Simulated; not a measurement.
# Energy of WN2 along a strain of the cell

System: WN2 (P6₃/mmc, 6 atoms in the cell).
Method: DFT PBE, scalar-relativistic, plane waves, PAW, PAW set soft_1, no spin polarisation.

The 7 runs differ only in the geometry, by a strain of the cell at fixed fractional positions. Against run 4, the strain is εzz = η. The structure derives from a Materials Project entry.

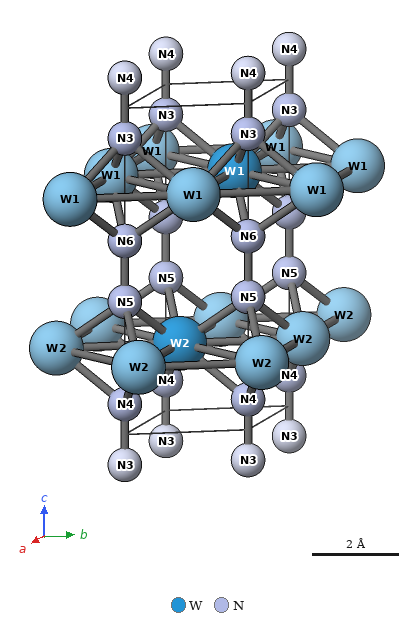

Figure 1. The structure of run 4 (ball-and-stick view of the cell of the calculation, seen slightly off an axis; neighbours outside the cell are drawn fainter; atoms are numbered from 1 in the order of the input). An atom can appear more than once, as a periodic image.

## Input of run 4
```yaml
crystal:
  lattice:
    - [2.9311249841, 0.0, 0.0]
    - [-1.4655624921, 2.5384286979, 0.0]
    - [0.0, 0.0, 7.7857919791]
  atoms:
    - { symbol: W, position: [0.3333333333, 0.6666666667, 0.75] }
    - { symbol: W, position: [0.6666666667, 0.3333333333, 0.25] }
    - { symbol: "N", position: [0.0, 0.0, 0.9070748413] }
    - { symbol: "N", position: [0.0, 0.0, 0.0929251587] }
    - { symbol: "N", position: [0.0, 0.0, 0.4070748413] }
    - { symbol: "N", position: [0.0, 0.0, 0.5929251587] }
basis:
  ecutwfc: 520.0
kpoints:
  mp_grid: { grid: [12, 12, 4] }
hamiltonian:
  xc: pbe
  pseudopotentials: { kind: paw, paw: { folder: soft_1 } }
scf:
  occupations: { method: gaussian, width: 0.05 }
output:
  forces: true
  stress: true
  eigenvalues: true
```

Command:
```bash
dft run input.yaml --threads 2 --pin off --max-ram 4096MiB --backend cpu --events-out ev --progress --plain --runs-dir out
```

Lattice vectors (Å) and fractional positions of run 4:
```
   2.931125    0.000000    0.000000
  -1.465562    2.538429    0.000000
   0.000000    0.000000    7.785792
W   0.333333  0.666667  0.750000
W   0.666667  0.333333  0.250000
N   0.000000  0.000000  0.907075
N   0.000000  0.000000  0.092925
N   0.000000  0.000000  0.407075
N   0.000000  0.000000  0.592925
```

Run 6 differs from it as follows:
```diff
-    - [0.0, 0.0, 7.7857919791]
+    - [0.0, 0.0, 8.1493884645]
```

## Results, with one run withheld

```csv
run,strain parameter η (%),"free energy per atom, from the lowest run given (meV)",pressure (GPa),gap on the mesh (eV)
1,−7.0000,150.76,39.28,1.29
2,−4.6700,62.15,24.65,1.46
3,−2.3300,13.49,11.96,1.48
4,0.0000,0.00,1.09,1.22
5,2.3300,16.80,−8.22,0.95
6,4.6700,?,?,?
7,7.0000,125.61,−22.85,0.43
```

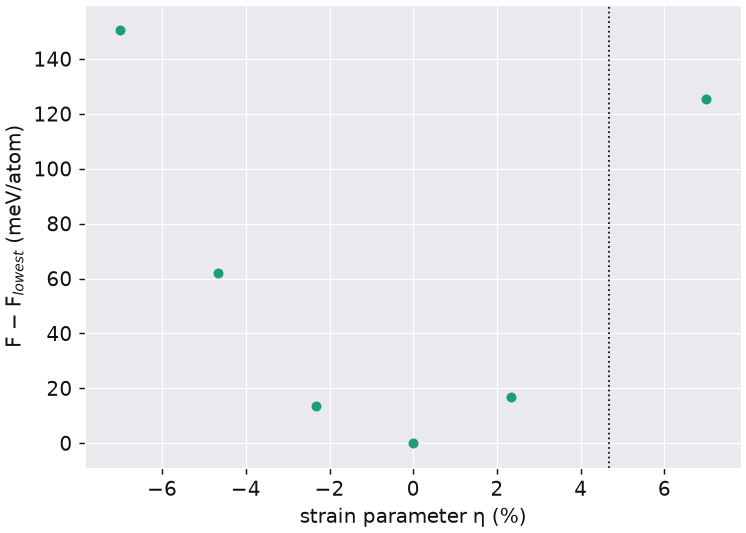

Figure 2. Free energy per atom of the runs given; the dotted line marks run 6.

Estimate the energy of run 6 from the others.

A cubic polynomial in the coordinate, fitted to the 6 runs given, misses them by at most 0.18 meV per atom. With x = η + 0.7783, it reads F = 0.74834 − 3.4218 x + 2.9591 x² − 0.058592 x³ (meV per atom). At run 6 it gives 60.47 meV per atom, and the run itself gives 60.02. The fit has its minimum at η = −0.1898 %. The gap on the mesh lies between 0.43 eV (run 7) and 1.48 eV (run 3); run 6 has 0.68 eV. These are gaps of this functional on this mesh, which can miss the band edges; they aren't the measured gap.

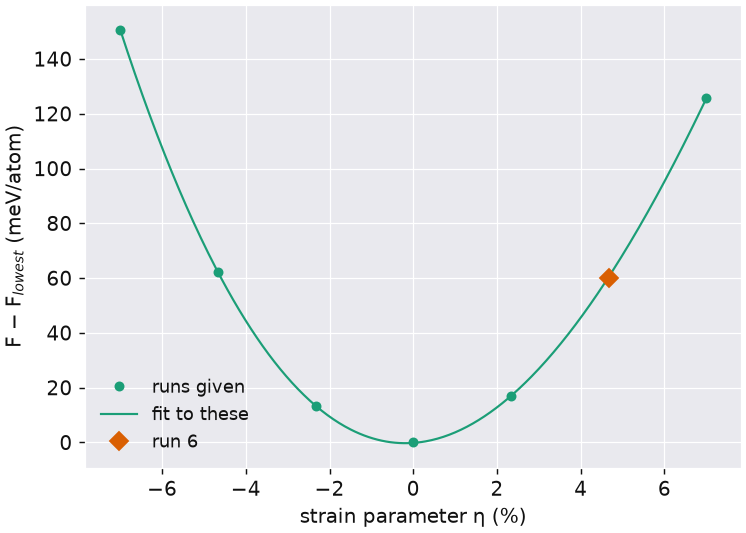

Figure 3. The fit and the withheld run.

## Output, shortened to warnings, some set-up lines, iterations and results (run 6)
```
Basis set: ecut = 520 eV, 1651 PW (Γ), exchange–correlation on 48×48×128 points (8 copies of the dense FFT grid, shifted against one another)
Symmetry: 24 space group operations
k-points: 57 of 576
Initial density: superposition of atomic densities (chi_scale 0.1, normalization cell, long waves kept (reshape's long-wave potential 0.01 eV rms))
[...]
SCF iter   1: F=—  HF=-22310.285179 eV  |F-HF|=—  |Δ(HF+E_count)|=         —  Δρ=9.95e-2  dr2=4.34e0  ethr=3.10e-3  ⟨swp⟩=6.0  Hψ=7463  notcnv=0
SCF iter   2: F=—  HF=-22309.283933 eV  |F-HF|=—  |Δ(HF+E_count)|=    1.00e0  Δρ=4.40e-2  dr2=1.02e0  ethr=3.10e-3  ⟨swp⟩=2.0  Hψ=3170  notcnv=0  defer=90
SCF iter   3: F=—  HF=-22309.075015 eV  |F-HF|=—  |Δ(HF+E_count)|=   2.09e-1  Δρ=1.93e-2  dr2=2.32e-1  ethr=2.13e-3  ⟨swp⟩=2.2  Hψ=2598  notcnv=0  defer=90
SCF iter   4: F=—  HF=-22309.037841 eV  |F-HF|=—  |Δ(HF+E_count)|=   3.72e-2  Δρ=3.29e-3  dr2=7.71e-3  ethr=4.83e-4  ⟨swp⟩=2.0  Hψ=2649  notcnv=0  defer=90
SCF iter   5: F=—  HF=-22309.040417 eV  |F-HF|=—  |Δ(HF+E_count)|=   2.58e-3  Δρ=6.52e-4  dr2=2.28e-4  ethr=1.61e-5  ⟨swp⟩=2.0  Hψ=2553  notcnv=0  defer=33
SCF iter   6: F=—  HF=-22309.040658 eV  |F-HF|=—  |Δ(HF+E_count)|=   2.41e-4  Δρ=8.57e-5  dr2=2.67e-6  ethr=4.74e-7  ⟨swp⟩=2.0  Hψ=2527  notcnv=0  defer=33
SCF iter   7: F=—  HF=-22309.040686 eV  |F-HF|=—  |Δ(HF+E_count)|=   2.87e-5  Δρ=1.43e-5  dr2=6.26e-8  ethr=2.08e-10  ⟨swp⟩=7.0  Hψ=8571  notcnv=0
SCF iter   8: F=-22309.040686 eV  HF=-22309.040686 eV  |F-HF|=1.59e-9  |Δ(HF+E_count)|=   1.99e-7  Δρ=1.57e-6  dr2=7.84e-10  ethr=1.31e-10  ⟨swp⟩=2.1  Hψ=5811  notcnv=0
SCF 1 converged in 8 iterations: F = -22309.040686 eV  dr2 = 7.84e-10
SCF converged after 8 iterations
Free energy (F): -22309.040686 eV
Harris-Foulkes:  -22309.040686 eV  (|F-HF|=1.59e-9)
Internal energy: -22309.040686 eV  (E = F + TS)
E sigma→0 (E₀):  -22309.040686 eV
Fermi energy:    16.340536 eV
--- Per-component energies (eV) ---
  E_band       = -227.297105
  E_kinetic    = 1346.554571
  E_local      = -2065.362312  (includes V_loc(G=0)·N_el)
  E_nonlocal   = 87.630568
  E_hartree    = 781.984558
  E_xc         = -768.599786
  E_vxc        = -758.192570  (∫ρ·V_xc dr)
  E_paw        = -17664.992501  (= ΣΔE_a)
  E_vpaw       = -401.896796  (= ΣTr[D̂ρ^β])
  E_aug_tail   = -0.000033  (compensation charges beyond the density's cutoff)
  E_ewald      = -4026.255751
  E_smearing   = -0.000000  (= −TS)
  E_closure    = 0.000000  (closes the sum)
  Σ components = -22309.040686   (vs F -22309.040686, Δ=0.00e0)
--- Forces (eV/Å), atoms counted from 1 ---
  atom   1  W     -0.00000000     0.00000000     0.00000000
  atom   2  W      0.00000000    -0.00000000    -0.00000000
  atom   3  N      0.00000000    -0.00000000     0.96680390
  atom   4  N     -0.00000000     0.00000000    -0.96680390
  atom   5  N     -0.00000000    -0.00000000     0.96680390
  atom   6  N      0.00000000    -0.00000000    -0.96680390
  max |Σ_I F_I| component: 2.22e-16 eV/Å
--- Stress (GPa, compression-positive) ---
       -4.694739       0.000000      -0.000000
       -0.000000      -4.694739      -0.000000
       -0.000000      -0.000000     -39.109438
  P = ⅓ Tr σ = -16.1663 GPa (-161.663 kbar)
```

Notes: Spin–orbit coupling is left out, which matters for W.

Timing: 7 timed runs behind this (PBE single point; inputs of 6 atoms) took 7.2 to 8.2 s of wall time each (median 7.4 s), on 2 threads of Arm Neoverse N1. The hosts were shared, so the times are rough. The program was a development build.
